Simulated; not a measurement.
Ga$_{2}$O$_{3}$: single-point calculation (part 1 of 2)

Ga$_{2}$O$_{3}$ (slab, 30 atoms in the cell), computed with DFT PBEsol, scalar-relativistic, plane waves, PAW, no spin polarisation.

The structure derives from an entry of the Crystallography Open Database. Figures and captions count atoms from 1; the log counts them from 0 in places.

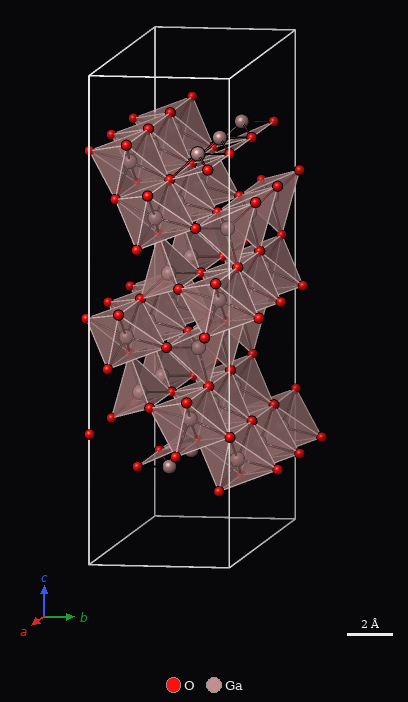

Fig. 1: The input geometry (polyhedral view of the 3 × 1 repeat of the cell, with the vacuum cut short, seen slightly off an axis; polyhedra are completed across the faces of the cell).

**Summary**

- outcome: converged
- electrons treated: 264
- free energy: −55019.2748 eV
- vacuum level above the Fermi level, top face: 6.12 eV
- vacuum level above the Fermi level, bottom face: 6.12 eV
- Fermi energy: 2.259 eV
- gap on the k-point mesh: 0.10 eV
- work function (upper face): 6.12 eV
- largest force (length of the vector): 2.416 eV/Å
- hardware: 4 threads of AMD EPYC (Zen 5), 64 GiB of memory available, shared host
- wall time: 46 s (CPU time 2.6 min)
- peak memory: 2.9 GiB

Warnings of the run: the k-point mesh lowers the symmetry that the run can use; the exchange-correlation potential is rough where the density is thin.

**The input**
```yaml
crystal:
  lattice:
    - [3.0473529563, 0.0, 0.0]
    - [-1.5236764781, 6.1387429928, 0.0]
    - [0.0, 0.0, 30.697430166]
  atoms:
    - { symbol: O, position: [0.9593129609, 0.9186259217, 0.2443201258] }
    - { symbol: Ga, position: [0.2257285426, 0.4514570851, 0.2618227188] }
    - { symbol: O, position: [0.6447253003, 0.2894506007, 0.2712457322] }
    - { symbol: Ga, position: [0.4887983174, 0.9775966348, 0.2820010627] }
    - { symbol: O, position: [0.3345786121, 0.6691572242, 0.3045769816] }
    - { symbol: O, position: [0.002204369, 0.0044087379, 0.3276607666] }
    - { symbol: Ga, position: [0.8479846636, 0.6959693273, 0.3502366854] }
    - { symbol: O, position: [0.6920576807, 0.3841153614, 0.3609920159] }
    - { symbol: Ga, position: [0.1110544385, 0.222108877, 0.3704150293] }
    - { symbol: O, position: [0.3774700202, 0.7549400404, 0.3879176223] }
    - { symbol: O, position: [0.0715739545, 0.1431479091, 0.4282012517] }
    - { symbol: Ga, position: [0.3379895363, 0.6759790725, 0.4457038448] }
    - { symbol: O, position: [0.756986294, 0.5139725881, 0.4551268581] }
    - { symbol: Ga, position: [0.6010593111, 0.2021186222, 0.4658821887] }
    - { symbol: O, position: [0.4468396058, 0.8936792115, 0.4884581075] }
    - { symbol: O, position: [0.1144653627, 0.2289307253, 0.5115418925] }
    - { symbol: Ga, position: [0.9602456573, 0.9204913146, 0.5341178113] }
    - { symbol: O, position: [0.8043186744, 0.6086373488, 0.5448731419] }
    - { symbol: Ga, position: [0.2233154322, 0.4466308643, 0.5542961552] }
    - { symbol: O, position: [0.4897310139, 0.9794620278, 0.5717987483] }
    - { symbol: O, position: [0.1838349482, 0.3676698964, 0.6120823777] }
    - { symbol: Ga, position: [0.4502505299, 0.9005010599, 0.6295849707] }
    - { symbol: O, position: [0.8692472877, 0.7384945754, 0.6390079841] }
    - { symbol: Ga, position: [0.7133203048, 0.4266406096, 0.6497633146] }
    - { symbol: O, position: [0.5591005994, 0.1182011989, 0.6723392334] }
    - { symbol: O, position: [0.2267263563, 0.4534527127, 0.6954230184] }
    - { symbol: Ga, position: [0.072506651, 0.145013302, 0.7179989373] }
    - { symbol: O, position: [0.9165796681, 0.8331593362, 0.7287542678] }
    - { symbol: Ga, position: [0.3355764259, 0.6711528517, 0.7381772812] }
    - { symbol: O, position: [0.6019920076, 0.2039840151, 0.7556798742] }
basis:
  ecutwfc: 420
kpoints:
  mp_grid: { grid: [9, 5, 1] }
hamiltonian:
  xc: pbesol
scf:
  occupations: { method: gaussian, width: 0.05 }
output:
  forces: true
  stress: true
  eigenvalues: true
  write_density: true
  write_potential: true
  elf: true
  volumetric_format: npy
efield:
  axis: 3
  dipole_correction: true
```

Run as:
```bash
dft run input.yaml --threads 4 --pin off --max-ram 10240MiB --backend cpu --events-out ev --progress --plain --runs-dir out
```

**What the program printed**
```
Warning: crystal.symmetry: narrowed to the stabiliser of the k-point mesh — unitary ops 2 → 1; excluded 1 operation that carries a point of the 9×5×1 mesh (shift [0, 0, 0]) off the mesh (the run samples exactly the mesh kpoints.mp_grid names, as under crystal.symmetry.detect: false, and its converged state has the mesh's symmetry, not the crystal's; ε∞, the Born charges and the force constants of a linear response (`dielectric:` by the response, `phonons.method: dfpt`) are averaged over those of the crystal's operations that the state keeps within a tolerance, where `mesh_tensors`, `unaveraged_element` or `gamma_mean_max_change_ev_ang2` stands beside them; a row that `dielectric.field_direction` solves alone is averaged likewise, with nothing beside; a Γ-centred mesh of equal divisions is mapped onto itself by every operation and keeps the whole group, as does a half-shifted one under kpoints.further_shifts: images)
Engine: dft, x86_64-unknown-linux-gnu
Pseudopotentials: kind: paw
Pseudopotential: O, paw, valence charge 6, recommended cutoff 420 eV (normal), O.paw
Pseudopotential: Ga, paw, valence charge 13, recommended cutoff 420 eV (normal), Ga.paw
Functional definition: PBEsol
  exchange = pbesol_x
  correlation = pbesol_c
Crystal: 30 atoms, lattice volume = 574.254 Å³
Basis set: ecut = 420 eV, 11219 PW (Γ), exchange–correlation on 48×90×432 points (8 copies of the dense FFT grid, shifted against one another)
Bands: 162, of which v1, the nominal top of the filled ones, is band 132 counted from 1 (131 counted from 0)
Symmetry: 1 space group operations
k-points: 23 of 45 (time reversal used)
Non-local potential: O, projectors of the file, l = 0: 2, l = 1: 2, l = 2: 1
Non-local potential: Ga, projectors of the file, l = 0: 2, l = 1: 2, l = 2: 3, l = 3: 1
PAW form: soft (Blöchl's): semilocal exchange-correlation on the pseudo side does not see the compensation charge
PAW frozen core: O, regenerated for the run's functional, and the local potential with it (the file was generated under x = pbe(κ = 0.804, μ = 0.2195149727645171), c = pbe(β = 0.06672455060314922))
PAW frozen core: Ga, regenerated for the run's functional, and the local potential with it (the file was generated under x = pbe(κ = 0.804, μ = 0.2195149727645171), c = pbe(β = 0.06672455060314922))
PAW one-centre angular grid: O, 110 points (default); XC on 64 Gauss nodes
PAW one-centre angular grid: Ga, 590 points (default); XC on 64 Gauss nodes
Initial density: superposition of atomic densities (neutral atoms: chi_scale 0, normalization atom), corrected by the library's trained network
Initial wavefunctions: pseudopotential atomic-orbital guess
Functional: x = pbesol(κ = 0.804, μ = 0.12345679012345678), c = pbesol(β = 0.046)
SCF iter   1: F=—  HF=-55019.468849 eV  |F-HF|=—  |Δ(HF+E_count)|=         —  Δρ=1.28e-2  dr2=7.48e-1  ethr=1.77e-3  p=-0.000 e·Å  D=-8.41e-12 V/Å  ΔV_dip=0.00 eV  dr2_dipole=1.30e-7  V_vac-E_F(+/−)=5.97/5.97 eV  ⟨swp⟩=6.1  Hψ=14823  notcnv=0  defer=481
efield: sawtooth ramp at fractional position 0.9500 (placed from the atoms, in the widest stretch of the axis that holds none; the zero of the levels goes with the place), width 0.1000; the density the first Hamiltonian is built on has a dipole p = -0.000 e·Å; the dipole correction subtracts the counter field D = -8.41e-12 V/Å, which shifts the + side's vacuum level by +0.00 eV against the − side's; the planar-averaged density in the ramp window peaks in size at 3.4e-5 e/Å³
preconditioner: auto → LDOS  [insulator: Δε(μ)=0.079 eV  Ē_g=16.768 eV  σ=0.050 eV  W_gap=0.60  n_scr=134 (ndim 8)  ℏωp=25.2 eV  f_vac=0.428  D(μ)=1.86/eV (n_scr^D=6)  ε∞_Penn≈3.3  β→1.0]
SCF iter   2: F=—  HF=-55019.750812 eV  |F-HF|=—  |Δ(HF+E_count)|=   2.82e-1  Δρ=1.97e-2  dr2=1.72e0  ethr=2.83e-4  p=0.000 e·Å  D=3.94e-5 V/Å  ΔV_dip=-0.00 eV  dr2_dipole=1.65e-7  V_vac-E_F(+/−)=6.24/6.25 eV  ⟨swp⟩=3.0  Hψ=7702  notcnv=0  defer=569  recentre
SCF iter   3: F=—  HF=-55019.278013 eV  |F-HF|=—  |Δ(HF+E_count)|=   4.73e-1  Δρ=1.58e-3  dr2=1.13e-2  ethr=2.83e-4  p=0.000 e·Å  D=1.64e-5 V/Å  ΔV_dip=-0.00 eV  dr2_dipole=2.26e-9  V_vac-E_F(+/−)=6.11/6.11 eV  ⟨swp⟩=3.0  Hψ=6379  notcnv=0  defer=569
SCF iter   4: F=—  HF=-55019.274439 eV  |F-HF|=—  |Δ(HF+E_count)|=   3.57e-3  Δρ=5.95e-4  dr2=1.51e-3  ethr=4.29e-6  p=0.000 e·Å  D=1.13e-5 V/Å  ΔV_dip=-0.00 eV  dr2_dipole=4.31e-10  V_vac-E_F(+/−)=6.11/6.11 eV  ⟨swp⟩=2.9  Hψ=7400  notcnv=0  defer=557
SCF iter   5: F=—  HF=-55019.274658 eV  |F-HF|=—  |Δ(HF+E_count)|=   2.19e-4  Δρ=2.77e-4  dr2=3.85e-4  ethr=5.72e-7  p=0.000 e·Å  D=5.50e-6 V/Å  ΔV_dip=-0.00 eV  dr2_dipole=2.05e-9  V_vac-E_F(+/−)=6.12/6.12 eV  ⟨swp⟩=2.4  Hψ=6214  notcnv=0  defer=557
SCF iter   6: F=—  HF=-55019.274686 eV  |F-HF|=—  |Δ(HF+E_count)|=   2.85e-5  Δρ=1.37e-4  dr2=8.22e-5  ethr=1.46e-7  p=0.000 e·Å  D=3.61e-6 V/Å  ΔV_dip=-0.00 eV  dr2_dipole=8.22e-11  V_vac-E_F(+/−)=6.12/6.12 eV  ⟨swp⟩=2.9  Hψ=6225  notcnv=0  defer=557
SCF iter   7: F=—  HF=-55019.274798 eV  |F-HF|=—  |Δ(HF+E_count)|=   1.11e-4  Δρ=5.89e-5  dr2=1.19e-5  ethr=3.12e-8  p=0.000 e·Å  D=2.10e-6 V/Å  ΔV_dip=-0.00 eV  dr2_dipole=6.06e-10  V_vac-E_F(+/−)=6.12/6.12 eV  ⟨swp⟩=2.5  Hψ=6126  notcnv=0  defer=557
SCF iter   8: F=—  HF=-55019.274816 eV  |F-HF|=—  |Δ(HF+E_count)|=   1.85e-5  Δρ=2.09e-5  dr2=1.86e-6  ethr=4.50e-9  p=0.000 e·Å  D=1.12e-6 V/Å  ΔV_dip=-0.00 eV  dr2_dipole=2.39e-9  V_vac-E_F(+/−)=6.12/6.12 eV  ⟨swp⟩=2.4  Hψ=5955  notcnv=0  defer=557
SCF iter   9: F=—  HF=-55019.274820 eV  |F-HF|=—  |Δ(HF+E_count)|=   3.53e-6  Δρ=7.84e-6  dr2=2.87e-7  ethr=7.03e-10  p=0.000 e·Å  D=8.28e-7 V/Å  ΔV_dip=-0.00 eV  dr2_dipole=2.70e-9  V_vac-E_F(+/−)=6.12/6.12 eV  ⟨swp⟩=2.2  Hψ=5915  notcnv=0  defer=557
SCF iter  10: F=-55019.274821 eV  HF=-55019.274821 eV  |F-HF|=4.98e-7  |Δ(HF+E_count)|=   8.31e-7  Δρ=2.51e-6  dr2=2.46e-8  ethr=3.79e-11  p=0.000 e·Å  D=7.42e-7 V/Å  ΔV_dip=-0.00 eV  dr2_dipole=2.30e-9  V_vac-E_F(+/−)=6.12/6.12 eV  ⟨swp⟩=22.9  Hψ=35065  notcnv=0
SCF 1 converged in 10 iterations: F = -55019.274821 eV  dr2 = 2.46e-8
  greatest PAW one-centre occupation: 0.998 electrons in one spin orbital (limit 2), on the Ga atom at site 16 (counted from 0), in its partial waves of l = 2
```

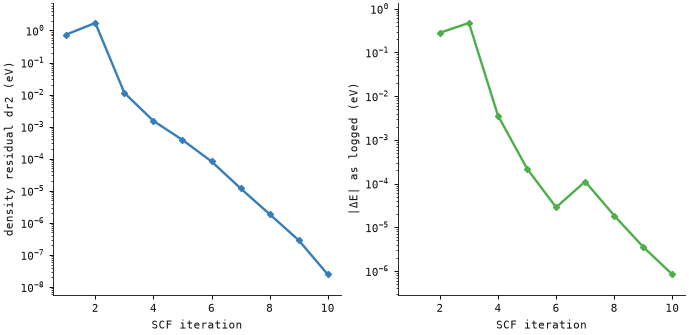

Fig. 2: Convergence of the self-consistent field: density residual dr2 and size of the energy change against the SCF iteration. The residual comes down, with one marked jump up, by a factor of about 2.5, at step 2.

```
WARN: The output density's exchange-correlation potential varies sharply where the density is thin. Do not read a vacuum level from v_tot or v_xc, or from such a field of the output density. On a cell that repeats whose density bears no net charge and no dipole along the vacuum's axis use v_es (v_loc + v_h of the components); under efield.dipole_correction with no amplitude use v_es + v_field, which holds any external_charges[].barrier, or the levels of the report's work_function block, which leave it out; under a non-zero efield.amplitude the vacuum is tilted and has no level; on a cell that repeats and bears such a dipole with no correction it is tilted too, and efield.dipole_correction with no amplitude gives each side of its ramp a level where efield: is served; in a cell that repeats whose density bears a net charge (total_charge, or a fill off its count) it is curved and has none; of a slab under crystal.periodic whose density bears no net charge use v_es, which has a level on each side, short of where the two are joined; of another it falls or rises all the way out and has none; of a slab beside external_charges read slab_vacuum_level instead, which it has where they leave it neutral. The grid or the basis barely resolves most such structure, and the values can differ between equally converged runs; as a rule a tighter scf.convergence.dr2_threshold does not remove it. Where the density itself ripples (under the LDA too) a higher basis.ecutwfc lessens it. The files hold the spikes' plane waves up to the density's cutoff. Files: v_tot_of_output_density and the like, and their columns of v_z.tsv (output.write_potential); v_xc_of_output_density and the like, and their columns of v_comp_z.tsv (output.write_potential_components). Measured: with its Gaussian average of σ = 0.25 Å subtracted twice, the exchange-correlation potential is over 0.1 eV at 1450 of the grid points where the equally averaged density (valence and model cores) is under 1e-3 e/Å³, and 0.289 eV at the most among them, at an averaged density of 6.7e-8 e/Å³. The input density's (outcome.potential() and, of a run that writes arrays, v_tot and v_xc) is over 0.1 eV, so measured, at 3558 points of its own thin density, 0.299 eV at the most. See output.write_potential in the manual, Limitations
SCF converged after 10 iterations
Free energy (F): -55019.274821 eV
Harris-Foulkes:  -55019.274821 eV  (|F-HF|=4.98e-7)
Internal energy: -55019.273096 eV  (E = F + TS)
E sigma→0 (E₀):  -55019.273959 eV
Entropy (-TS):   -0.001725 eV (-0.057 meV/atom)
Fermi energy:    2.258854 eV
Dipole field:    D = -0.000037 V/Å  (p = -0.000119 e·Å, saw-weighted, corrected)
Work function:   Φ+ = 6.1215 eV   Φ− = 6.1204 eV
Levels:          The Fermi level and band energies are counted from a zero that moves with the ramp; work functions are not
--- Per-component energies (eV) ---
  E_band       = -2120.871864
  E_kinetic    = 4534.534010
  E_local      = -382357.680732  (includes V_loc(G=0)·N_el)
  E_nonlocal   = 6074.262777
  E_hartree    = 188866.442272
  E_xc         = -2109.688044
  E_vxc        = -2353.381894  (∫ρ·V_xc dr)
  E_paw        = -26239.314215  (= ΣΔE_a)
  E_vpaw       = -5751.517085  (= ΣTr[D̂ρ^β])
  E_aug_tail   = 0.042481  (compensation charges beyond the density's cutoff)
  E_efield     = 0.000000  (sawtooth field / dipole correction)
  E_vefield    = 0.000000  (∫n·V_field dr)
  E_ewald      = 156201.137439
  E_core_change = 10.990916  (= ΣΔE_core)
  E_smearing   = -0.001725  (= −TS)
  E_closure    = -0.000000  (closes the sum)
  Σ components = -55019.274821   (vs F -55019.274821, Δ=0.00e0)
--- Forces (eV/Å), atoms counted from 1 ---
  atom   1  O      0.00003290    -0.05905677     0.79836844
  atom   2  Ga     0.00007084     0.52979846     1.64282649
  atom   3  O     -0.00015008     1.47550189    -1.28694116
  atom   4  Ga    -0.00004659    -1.40455939    -1.96618039
  atom   5  O      0.00013320    -0.88280059     0.14447735
  atom   6  O     -0.00002928     0.39341239     0.69300820
  atom   7  Ga    -0.00002217     0.13704782    -0.00564607
  atom   8  O     -0.00000926     0.03041707    -0.09702855
  atom   9  Ga     0.00001533    -0.21075919     0.07403762
  atom  10  O      0.00000702    -0.02380693    -0.06421281
  atom  11  O     -0.00000860     0.02283466     0.05912989
  atom  12  Ga    -0.00001139    -0.00007248     0.02696449
  atom  13  O      0.00001292     0.01468111    -0.01082144
  atom  14  Ga     0.00000952    -0.01533992    -0.01426786
  atom  15  O      0.00001256    -0.01357695    -0.01403687
  atom  16  O     -0.00001260     0.01357230     0.01403300
  atom  17  Ga    -0.00000950     0.01534260     0.01427331
  atom  18  O     -0.00001290    -0.01467795     0.01082170
  atom  19  Ga     0.00001139     0.00007156    -0.02696296
  atom  20  O      0.00000852    -0.02283702    -0.05913140
  atom  21  O     -0.00000695     0.02380824     0.06421408
  atom  22  Ga    -0.00001539     0.21076179    -0.07403589
  atom  23  O      0.00000922    -0.03041787     0.09702924
  atom  24  Ga     0.00002204    -0.13705047     0.00564703
  atom  25  O      0.00002959    -0.39341501    -0.69300418
  atom  26  O     -0.00013317     0.88280428    -0.14446868
  atom  27  Ga     0.00004398     1.40458009     1.96620331
  atom  28  O      0.00015030    -1.47550552     1.28694688
  atom  29  Ga    -0.00007082    -0.52979850    -1.64284255
  atom  30  O     -0.00003315     0.05903223    -0.79839650
  max |Σ_I F_I| component: 8.07e-6 eV/Å
--- Stress (GPa, compression-positive) ---
       -1.191878      -0.000270       0.000097
       -0.000270      -0.739538      -0.584074
        0.000097      -0.584075      -0.218412
  P = ⅓ Tr σ = -0.7166 GPa (-7.166 kbar)
--- Band table (eV; the first three rows and the last of 23) ---
```
